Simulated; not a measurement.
**BeB2: 7 runs along one coordinate**

System: BeB2 (P6/mmm, 3 atoms in the cell).
Method: DFT LDA+D3(BJ), scalar-relativistic, plane waves, PAW, no spin polarisation.

The 7 runs differ only in the geometry, by a strain of the cell at fixed fractional positions. Against run 4, the strain is εxx = η and εyy = −η. The structure derives from a Materials Project entry.

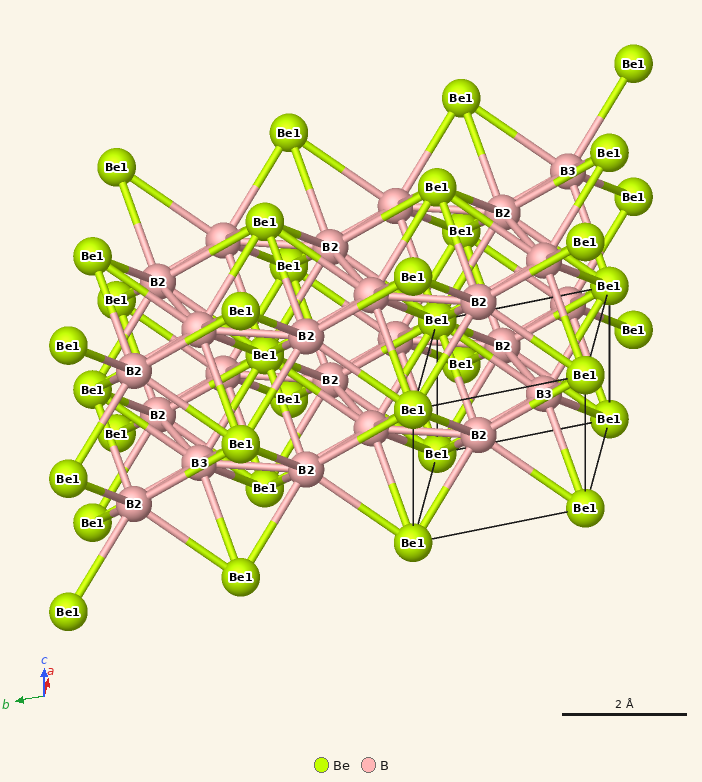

Figure 1. The structure of run 4 (ball-and-stick view of the cell of the calculation, repeated 2 × 3 × 2, seen at an oblique angle; atoms are numbered from 1 in the order of the input).

## Input of run 4
```yaml
crystal:
  lattice:
    - [3.0321943487, 0.0, 0.0]
    - [-1.5160971743, 2.6259573352, 0.0]
    - [0.0, 0.0, 2.46837326]
  atoms:
    - { symbol: Be, position: [0.0, 0.0, 0.0] }
    - { symbol: B, position: [0.3333333333, 0.6666666667, 0.5] }
    - { symbol: B, position: [0.6666666667, 0.3333333333, 0.5] }
basis:
  ecutwfc: 520.0
kpoints:
  mp_grid: { grid: [15, 15, 14] }
hamiltonian:
  xc: lda
  pseudopotentials: { kind: paw }
  dispersion: d3bj
scf:
  occupations: { method: gaussian, width: 0.15 }
output:
  forces: true
  stress: true
  eigenvalues: true
```

Command:
```bash
dft run input.yaml --threads 1 --pin off --max-ram 2048MiB --backend cpu --events-out ev --progress --plain --runs-dir out
```

Run 2 differs from it as follows:
```diff
-    - [3.0321943487, 0.0, 0.0]
-    - [-1.5160971743, 2.6259573352, 0.0]
+    - [2.7447825621, 0.0, 0.0]
+    - [-1.372391281, 2.8748632438, 0.0]
```

## Results, with one run withheld

```csv
run,strain parameter η (%),"free energy per atom, from the lowest run given (meV)",pressure (GPa)
1,−14.2180,377.55,4.21
2,−9.4787,?,?
3,−4.7393,47.11,−10.64
4,0.0000,0.00,−12.70
5,4.7393,43.79,−9.73
6,9.4787,165.05,−1.07
7,14.2180,386.26,13.46
```

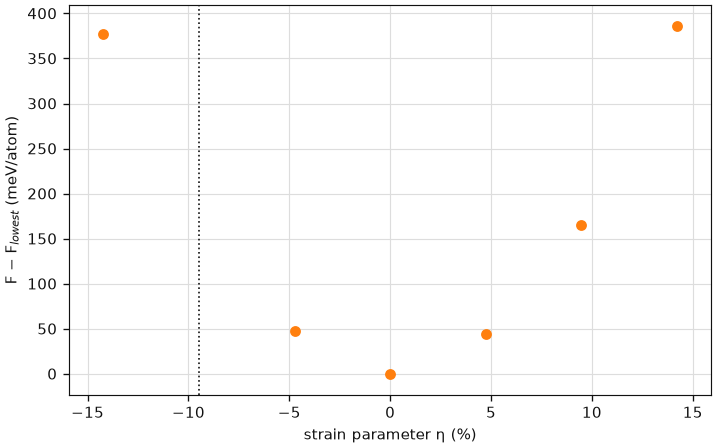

Figure 2. Free energy per atom of the runs given; the dotted line marks run 2.

Estimate the energy of run 2 from the others.

A cubic polynomial in the coordinate, fitted to the 6 runs given, misses them by at most 3.18 meV per atom. With x = η − 1.5798, it reads F = 5.0427 + 5.1873 x + 1.9048 x² + 0.0053241 x³ (meV per atom). At run 2 it gives 173.42 meV per atom, and the run itself gives 180.75. The fit has its minimum at η = 0.2103 %.

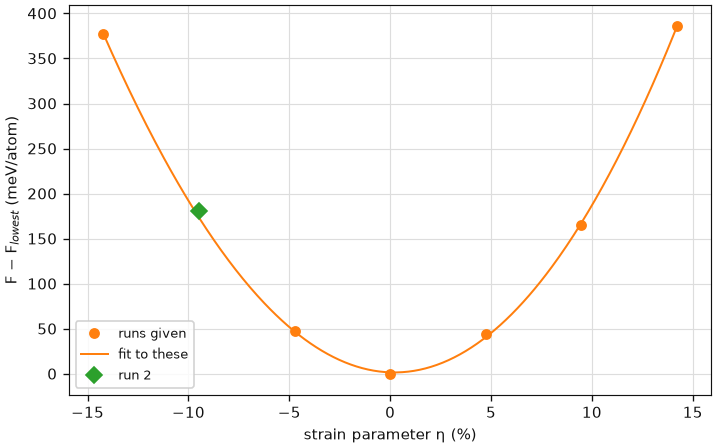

Figure 3. The fit and the withheld run.

## Output, shortened to warnings, some set-up lines, iterations and results (run 2)
```
Warning: the engine holds no damping parameters fitted to this dispersion correction and functional, so the run takes those fitted to pbe (hamiltonian.dispersion, under Limitations)
Basis set: ecut = 520 eV, 527 PW (Γ)
Symmetry: 8 space group operations
k-points: 512 of 3150
Initial density: superposition of atomic densities (neutral atoms: chi_scale 0, normalization atom), corrected by the library's trained network
[...]
SCF iter   1: F=—  HF=-387.267906 eV  |F-HF|=—  |Δ(HF+E_count)|=         —  Δρ=5.42e-3  dr2=3.06e-3  ethr=1.77e-3  ⟨swp⟩=5.1  Hψ=29530  notcnv=0
SCF iter   2: F=—  HF=-387.266791 eV  |F-HF|=—  |Δ(HF+E_count)|=   1.11e-3  Δρ=3.03e-3  dr2=9.23e-4  ethr=3.82e-5  ⟨swp⟩=1.0  Hψ=8194  notcnv=0
SCF iter   3: F=—  HF=-387.266380 eV  |F-HF|=—  |Δ(HF+E_count)|=   4.11e-4  Δρ=4.18e-4  dr2=4.78e-5  ethr=1.15e-5  ⟨swp⟩=2.0  Hψ=5815  notcnv=0
SCF iter   4: F=—  HF=-387.266363 eV  |F-HF|=—  |Δ(HF+E_count)|=   1.73e-5  Δρ=5.76e-5  dr2=3.24e-7  ethr=5.97e-7  ⟨swp⟩=2.7  Hψ=6172  notcnv=0
SCF iter   5: F=-387.266363 eV  HF=-387.266363 eV  |F-HF|=3.06e-8  |Δ(HF+E_count)|=   4.07e-8  Δρ=1.24e-5  dr2=3.94e-8  ethr=4.05e-9  ⟨swp⟩=2.0  Hψ=5719  notcnv=0
SCF iter   6: F=-387.266363 eV  HF=-387.266363 eV  |F-HF|=1.60e-9  |Δ(HF+E_count)|=   1.58e-8  Δρ=2.60e-6  dr2=2.12e-9  ethr=4.92e-10  ⟨swp⟩=2.6  Hψ=15496  notcnv=0
SCF 1 converged in 6 iterations: F = -387.266363 eV  dr2 = 2.12e-9
SCF converged after 6 iterations
Free energy (F): -387.266363 eV
Harris-Foulkes:  -387.266363 eV  (|F-HF|=1.60e-9)
Internal energy: -387.260071 eV  (E = F + TS)
E sigma→0 (E₀):  -387.263217 eV
Entropy (-TS):   -0.006292 eV (-2.097 meV/atom)
Fermi energy:    11.470344 eV
--- Per-component energies (eV) ---
  E_band       = 35.897054
  E_kinetic    = 123.642405
  E_local      = -25.454518  (includes V_loc(G=0)·N_el)
  E_nonlocal   = 28.458981
  E_hartree    = 8.143701
  E_xc         = -85.330126
  E_vxc        = -99.252605  (∫ρ·V_xc dr)
  E_paw        = -200.255526  (= ΣΔE_a)
  E_vpaw       = -7.784793  (= ΣTr[D̂ρ^β])
  E_aug_tail   = -0.000006  (compensation charges beyond the density's cutoff)
  E_ewald      = -235.722738
  E_disp       = -0.864201  (pairwise vdW)
  E_core_change = 0.121956  (= ΣΔE_core)
  E_smearing   = -0.006292  (= −TS)
  E_closure    = -0.000000  (closes the sum)
  Σ components = -387.266363   (vs F -387.266363, Δ=0.00e0)
--- Forces (eV/Å), atoms counted from 1 ---
  atom   1  Be    -0.00000000    -0.00000000     0.00000000
  atom   2  B      0.00000000     0.03104384    -0.00000000
  atom   3  B     -0.00000000    -0.03104384     0.00000000
  max |Σ_I F_I| component: 5.55e-17 eV/Å
--- Stress (GPa, compression-positive) ---
       27.638123      -0.000000       0.000000
       -0.000000     -63.769648       0.000000
        0.000000       0.000000      22.045348
  P = ⅓ Tr σ = -4.6954 GPa (-46.954 kbar)
```

Notes on the run: the dispersion correction has no parameters fitted for this combination and takes those fitted for PBE.

Run times: 7 timed runs behind this (LDA+D3(BJ) single point; inputs of 3 atoms) needed 4.7 to 15 s of wall time each (median 12 s), on one thread of Arm Neoverse N1. The hosts were shared with other jobs. The program was a development build.
